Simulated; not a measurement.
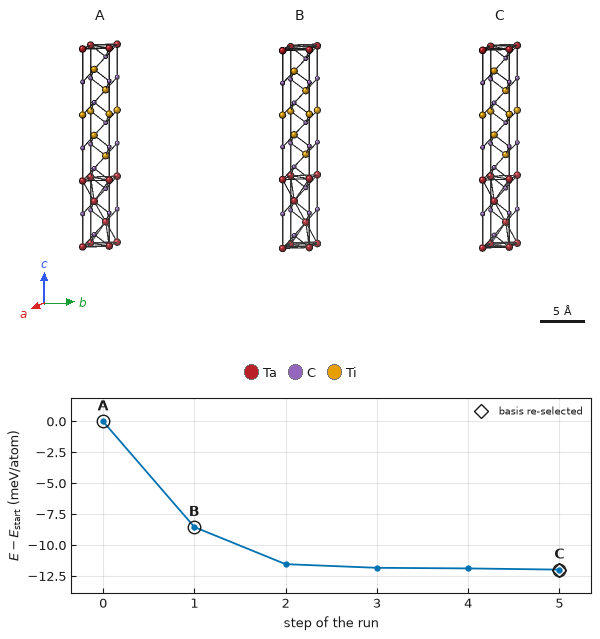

Frames of a relaxation of solid Ta₄Ti₅C₉ (set up in P-3m1), marked on the history of the run. The picture is a ball-and-stick view of the cell of the calculation, seen slightly off an axis.

Case: superlattice of 4 and 5 planes along [1 1 1].

Method: DFT PBE, scalar-relativistic, plane waves, PAW. Set-up: plane-wave cutoff 420 eV; k-point mesh 12 × 12 × 2; occupations gaussian; smearing width 0.1 eV; no spin polarisation; cell and atoms relaxed; force threshold 0.01 eV/Å; at most 45 steps.

**What happens along the run?**

The energy falls by 12.0 meV per atom in 4 accepted moves (5 points after the start). The largest force component goes from 0.71 to 0.0075 eV/Å. The pressure goes from 2.85 to 0.00 GPa. The SCF was repeated once at an unchanged geometry on a basis and grid sized afresh for the cell, which shifted the energy by 0.1 meV per atom at most. The largest moves relative to the cell, 0.15 Å, are those of Ti atoms. Largest moves by element: Ti 0.15 Å, C 0.13 Å, Ta 0.12 Å. The drawn cell changes as follows: a = b 3.109 → 3.118 Å (+0.3 %), c 22.843 → 22.809 Å (−0.1 %); the volume changes by +0.5 %. Near-neighbour distances that change, for instance: Ta–Ta 3.109 → 3.178 Å, Ti–Ti 3.109 → 3.049 Å, C–Ti 2.198 → 2.164 Å, C–Ta 2.198 → 2.226 Å. The space group stays P-3m1 (No. 164). The run took 2.2 min on 2 threads of Arm Neoverse V2, on a shared host, peak memory 0.9 GiB. From step 0 to 1: C atoms move most (0.19 Å), volume +1.2 %, energy −8.5 meV per atom. From step 1 to 5: C atoms move most (0.07 Å), volume −0.7 %, energy −3.4 meV per atom.

```json
{"step": "0", "E − E(0), meV/atom": "0.00", "largest force component, eV/Å": "0.7071", "pressure, GPa": "2.85", "volume, Å³/atom": "10.621", "note": ""}
{"step": "1", "E − E(0), meV/atom": "-8.53", "largest force component, eV/Å": "0.4296", "pressure, GPa": "-2.59", "volume, Å³/atom": "10.748", "note": ""}
{"step": "2", "E − E(0), meV/atom": "-11.53", "largest force component, eV/Å": "0.1566", "pressure, GPa": "-0.47", "volume, Å³/atom": "10.686", "note": ""}
{"step": "3", "E − E(0), meV/atom": "-11.82", "largest force component, eV/Å": "0.1061", "pressure, GPa": "0.10", "volume, Å³/atom": "10.668", "note": ""}
{"step": "4", "E − E(0), meV/atom": "-11.87", "largest force component, eV/Å": "0.0075", "pressure, GPa": "-0.01", "volume, Å³/atom": "10.672", "note": ""}
{"step": "5", "E − E(0), meV/atom": "-11.97", "largest force component, eV/Å": "0.0075", "pressure, GPa": "0.00", "volume, Å³/atom": "10.672", "note": "same geometry, new basis"}
```
